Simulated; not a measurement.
**AlGaP2: 5 runs along one coordinate**

System: AlGaP2 (Pm, 4 atoms in the cell).
Method: DFT PBE, scalar-relativistic, plane waves, PAW, PAW set soft_1, no spin polarisation.

The 5 runs differ only in the geometry, by an even scaling of the cell at fixed fractional positions. The structure derives from a Materials Project entry.

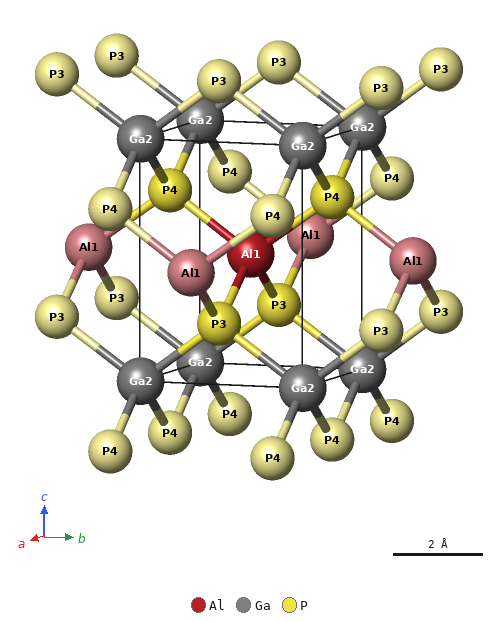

Figure 1. The structure of run 3 (ball-and-stick view of the cell of the calculation, seen slightly off an axis; neighbours outside the cell are drawn fainter; atoms are numbered from 1 in the order of the input).

### Input of run 3
```yaml
crystal:
  lattice:
    - [3.8961685244, 0.0, 0.0]
    - [0.0, 3.8961685244, 0.0]
    - [0.0, 0.0, 5.5020339005]
  atoms:
    - { symbol: Al, position: [0.5, 0.4998475383, 0.5] }
    - { symbol: Ga, position: [0.0, 0.0042143549, 0.0] }
    - { symbol: P, position: [0.0, 0.488706854, 0.2512023732] }
    - { symbol: P, position: [0.5, 0.0019392994, 0.7487976268] }
basis:
  ecutwfc: 420
kpoints:
  mp_grid: { grid: [8, 8, 6] }
hamiltonian:
  xc: pbe
  pseudopotentials: { kind: paw, paw: { folder: soft_1 } }
scf:
  occupations: { method: gaussian, width: 0.05 }
output:
  forces: true
  stress: true
  eigenvalues: true
```

Command:
```bash
dft run input.yaml --threads 1 --pin off --max-ram 2048MiB --backend cpu --events-out ev --progress --plain --runs-dir out
```

Run 4 differs from it as follows:
```diff
-    - [3.8961685244, 0.0, 0.0]
-    - [0.0, 3.8961685244, 0.0]
-    - [0.0, 0.0, 5.5020339005]
+    - [3.9285067232, 0.0, 0.0]
+    - [0.0, 3.9285067232, 0.0]
+    - [0.0, 0.0, 5.5477007819]
```

### Results, with one run withheld

| run | volume per atom (Å³) | free energy per atom, from the lowest run given (meV) | pressure (GPa) | gap on the mesh (eV) |
| --- | --- | --- | --- | --- |
| 1 | 19.353 | 32.81 | 7.26 | 1.45 |
| 2 | 19.852 | 14.44 | 4.60 | 1.51 |
| 3 | 20.880 | 0.00 | 0.09 | 1.60 |
| 4 | 21.405 | ? | ? | ? |
| 5 | 22.486 | 26.09 | −4.95 | 1.37 |

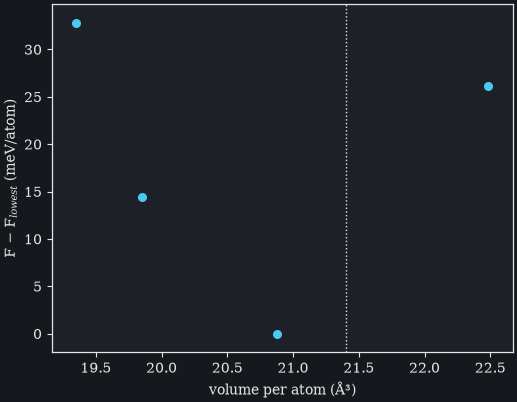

Figure 2. Free energy per atom of the runs given; the dotted line marks run 4.

What should run 4 give?

A quadratic polynomial in V^(−2/3) (the Birch–Murnaghan form), fitted to the 4 runs given, misses them by at most 0.05 meV per atom. With x = V^(−2/3) − 0.13313 Å⁻², it reads F = 1.2399 + 1859.2 x + 6.7404e+05 x² (meV per atom). At run 4 it gives 2.75 meV per atom, and the run itself gives 2.85. The slope of the fit gives a pressure −dF/dV of −1.78 GPa there, and the run prints −1.79 GPa. The fit has its minimum at 20.911 Å³ per atom, where V d²F/dV² gives 79.7 GPa. Cell shape and fractional positions are held, so this is the stiffness under even scaling; the relaxed bulk modulus wasn't computed. The gap on the mesh lies between 1.37 eV (run 5) and 1.60 eV (run 3); run 4 has 1.53 eV. These are gaps of this functional on this mesh, which can miss the band edges; they aren't the measured gap.

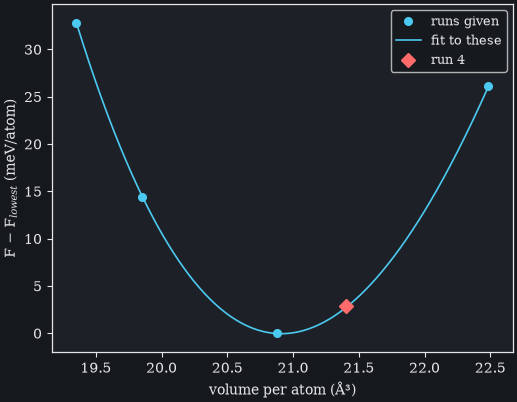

Figure 3. The fit and the withheld run.

### Output, shortened to warnings, some set-up lines, iterations and results (run 4)
```
Basis set: ecut = 420 eV, 1715 PW (Γ), exchange–correlation on 54×54×80 points (8 copies of the dense FFT grid, shifted against one another)
Symmetry: 2 space group operations
k-points: 130 of 384 (time reversal used)
Initial density: superposition of atomic densities (chi_scale 0.1, normalization cell, long waves kept (reshape's long-wave potential 0.01 eV rms))
[...]
SCF iter   1: F=—  HF=-5834.364771 eV  |F-HF|=—  |Δ(HF+E_count)|=         —  Δρ=4.51e-2  dr2=1.68e0  ethr=3.10e-3  ⟨swp⟩=7.1  Hψ=14013  notcnv=0
SCF iter   2: F=—  HF=-5833.996602 eV  |F-HF|=—  |Δ(HF+E_count)|=   3.68e-1  Δρ=1.97e-2  dr2=2.08e-1  ethr=3.10e-3  ⟨swp⟩=2.8  Hψ=4845  notcnv=0
SCF iter   3: F=—  HF=-5833.975793 eV  |F-HF|=—  |Δ(HF+E_count)|=   2.08e-2  Δρ=5.95e-3  dr2=2.96e-2  ethr=7.98e-4  ⟨swp⟩=2.9  Hψ=4247  notcnv=0
SCF iter   4: F=—  HF=-5833.972140 eV  |F-HF|=—  |Δ(HF+E_count)|=   3.65e-3  Δρ=2.03e-3  dr2=6.39e-3  ethr=1.14e-4  ⟨swp⟩=2.3  Hψ=4465  notcnv=0
SCF iter   5: F=—  HF=-5833.969915 eV  |F-HF|=—  |Δ(HF+E_count)|=   2.23e-3  Δρ=4.59e-4  dr2=1.22e-4  ethr=2.46e-5  ⟨swp⟩=2.0  Hψ=4494  notcnv=0
SCF iter   6: F=—  HF=-5833.969950 eV  |F-HF|=—  |Δ(HF+E_count)|=   3.52e-5  Δρ=1.37e-4  dr2=1.76e-5  ethr=4.70e-7  ⟨swp⟩=2.0  Hψ=3881  notcnv=0
SCF iter   7: F=—  HF=-5833.969921 eV  |F-HF|=—  |Δ(HF+E_count)|=   2.90e-5  Δρ=3.75e-5  dr2=7.82e-7  ethr=6.76e-8  ⟨swp⟩=2.0  Hψ=3905  notcnv=0
SCF iter   8: F=-5833.969922 eV  HF=-5833.969922 eV  |F-HF|=2.43e-8  |Δ(HF+E_count)|=   1.09e-6  Δρ=7.53e-6  dr2=8.56e-8  ethr=3.85e-10  ⟨swp⟩=8.0  Hψ=12340  notcnv=0
SCF 1 converged in 8 iterations: F = -5833.969922 eV  dr2 = 8.56e-8
SCF converged after 8 iterations
Free energy (F): -5833.969922 eV
Harris-Foulkes:  -5833.969922 eV  (|F-HF|=2.43e-8)
Internal energy: -5833.969922 eV  (E = F + TS)
E sigma→0 (E₀):  -5833.969922 eV
Fermi energy:    6.293987 eV
--- Per-component energies (eV) ---
  E_band       = -74.033285
  E_kinetic    = 269.766143
  E_local      = -2087.058192  (includes V_loc(G=0)·N_el)
  E_nonlocal   = -18.017039
  E_hartree    = 1197.003518
  E_xc         = -245.777968
  E_vxc        = -205.765829  (∫ρ·V_xc dr)
  E_paw        = -3577.890923  (= ΣΔE_a)
  E_vpaw       = -426.954347  (= ΣTr[D̂ρ^β])
  E_aug_tail   = -0.000201  (compensation charges beyond the density's cutoff)
  E_ewald      = -1371.995260
  E_smearing   = -0.000000  (= −TS)
  E_closure    = 0.000000  (closes the sum)
  Σ components = -5833.969922   (vs F -5833.969922, Δ=0.00e0)
--- Forces (eV/Å), atoms counted from 1 ---
  atom   1  Al     0.00000000    -0.00371894    -0.00653815
  atom   2  Ga     0.00000000    -0.43766959    -0.04001498
  atom   3  P      0.00000000     0.53044809     0.05665721
  atom   4  P      0.00000000    -0.08908214    -0.01010895
  max |Σ_I F_I| component: 2.26e-5 eV/Å
--- Stress (GPa, compression-positive) ---
       -1.873781       0.000000       0.000000
        0.000000      -1.748302       0.591378
        0.000000       0.591381      -1.746375
  P = ⅓ Tr σ = -1.7895 GPa (-17.895 kbar)
```

Cost: 5 timed runs behind this (PBE single point; inputs of 4 atoms) needed 35 to 44 s of wall time each (median 42 s), on one thread of Arm Neoverse N1. The hosts were shared, so the times are rough. The program was a development build.
